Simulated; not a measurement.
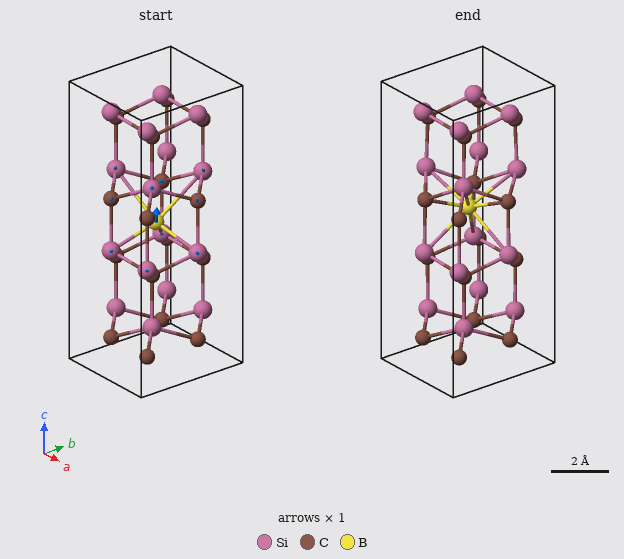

The structure of a defect cell of composition Si₁₆BC₁₆ (cell charge +1) before (left) and after (right) a relaxation, at one scale. The blue arrows give the displacements, at their true length.

The picture is a ball-and-stick view of the cell of the calculation (origin shifted), seen from a free direction.

Case: B interstitial, charge +1, atoms relaxed.

These are results of DFT PBE, scalar-relativistic, plane waves, PAW, not measurements.

Input file:
```yaml
crystal:
  lattice:
    - [6.1838730322, 0.0, 0.0]
    - [-3.0919365161, 5.3553911397, 0.0]
    - [0.0, 0.0, 10.1485845858]
  atoms:
    - { symbol: Si, position: [0.1666666667, 0.3333333333, 0.2497908536] }
    - { symbol: Si, position: [0.1666666667, 0.3333333333, 0.7497908536] }
    - { symbol: Si, position: [0.1666666667, 0.8333333333, 0.2497908536] }
    - { symbol: Si, position: [0.1666666667, 0.8333333333, 0.7497908536] }
    - { symbol: Si, position: [0.6666666667, 0.3333333333, 0.2497908536] }
    - { symbol: Si, position: [0.6666666667, 0.3333333333, 0.7497908536] }
    - { symbol: Si, position: [0.6666666667, 0.8333333333, 0.2497908536] }
    - { symbol: Si, position: [0.6666666667, 0.8333333333, 0.7497908536] }
    - { symbol: Si, position: [0.3333333333, 0.1666666667, 0.4997908536] }
    - { symbol: Si, position: [0.3333333333, 0.1666666667, 0.9997908536] }
    - { symbol: Si, position: [0.3333333333, 0.6666666667, 0.4997908536] }
    - { symbol: Si, position: [0.3333333333, 0.6666666667, 0.9997908536] }
    - { symbol: Si, position: [0.8333333333, 0.1666666667, 0.4997908536] }
    - { symbol: Si, position: [0.8333333333, 0.1666666667, 0.9997908536] }
    - { symbol: Si, position: [0.8333333333, 0.6666666667, 0.4997908536] }
    - { symbol: Si, position: [0.8333333333, 0.6666666667, 0.9997908536] }
    - { symbol: C, position: [0.1666666667, 0.3333333333, 0.4377091464] }
    - { symbol: C, position: [0.1666666667, 0.3333333333, 0.9377091464] }
    - { symbol: C, position: [0.1666666667, 0.8333333333, 0.4377091464] }
    - { symbol: C, position: [0.1666666667, 0.8333333333, 0.9377091464] }
    - { symbol: C, position: [0.6666666667, 0.3333333333, 0.4377091464] }
    - { symbol: C, position: [0.6666666667, 0.3333333333, 0.9377091464] }
    - { symbol: C, position: [0.6666666667, 0.8333333333, 0.4377091464] }
    - { symbol: C, position: [0.6666666667, 0.8333333333, 0.9377091464] }
    - { symbol: C, position: [0.3333333333, 0.1666666667, 0.1877091464] }
    - { symbol: C, position: [0.3333333333, 0.1666666667, 0.6877091464] }
    - { symbol: C, position: [0.3333333333, 0.6666666667, 0.1877091464] }
    - { symbol: C, position: [0.3333333333, 0.6666666667, 0.6877091464] }
    - { symbol: C, position: [0.8333333333, 0.1666666667, 0.1877091464] }
    - { symbol: C, position: [0.8333333333, 0.1666666667, 0.6877091464] }
    - { symbol: C, position: [0.8333333333, 0.6666666667, 0.1877091464] }
    - { symbol: C, position: [0.8333333333, 0.6666666667, 0.6877091464] }
    - { symbol: B, position: [-0.0193363585, 0.0042711889, 0.0813777032] }
total_charge: 1
basis:
  ecutwfc: 420
  xc_grid: 2
kpoints:
  mp_grid: { grid: [2, 2, 2], shift: [0.0, 0.0, 0.0] }
hamiltonian:
  xc: pbe
scf:
  occupations: { method: gaussian, width: 0.02 }
output:
  forces: true
  stress: false
  eigenvalues: true
  write_density: true
  write_potential: true
  elf: true
  volumetric_format: npy
relax:
  adjacent_minimum: "off"
  f_tol: 0.02
  max_steps: 60
```

Run as
```bash
dft run input.yaml --threads 4 --pin off --max-ram 8192MiB --backend cpu --events-out ev --progress --plain --runs-dir out
```

Q: What changed between the two?

A: After 7 geometry steps the energy has fallen by 2.177 eV per cell of the calculation. Largest force component: 3.4 eV/Å at the start, 0.0044 eV/Å at the end. The atom that moves furthest is B33 (0.61 Å along [1 0 3]). By element the largest moves are B 0.61 Å, Si 0.11 Å, C 0.10 Å. The cell doesn't change. Among the contacts that change: C24–B33 2.227 → 2.781 Å, Si14–B33 1.854 → 2.297 Å, C25–B33 2.177 → 1.760 Å, C31–B33 2.110 → 1.760 Å. Among the angles between lasting bonds that change: Si14–B33–Si16 106.9° → 81.8°, Si10–B33–Si14 104.1° → 81.8°, C22–Si10–B33 175.1° → 155.6°. Cost: 45 s on 4 threads of Arm Neoverse V1 (shared host), peak memory 1.2 GiB.

Limits of the set-up: the periodic images lie only 6.2 Å apart, so the values are limited by the cell's size; the cell is charged, on a uniform background, and energies carry no finite-size correction.
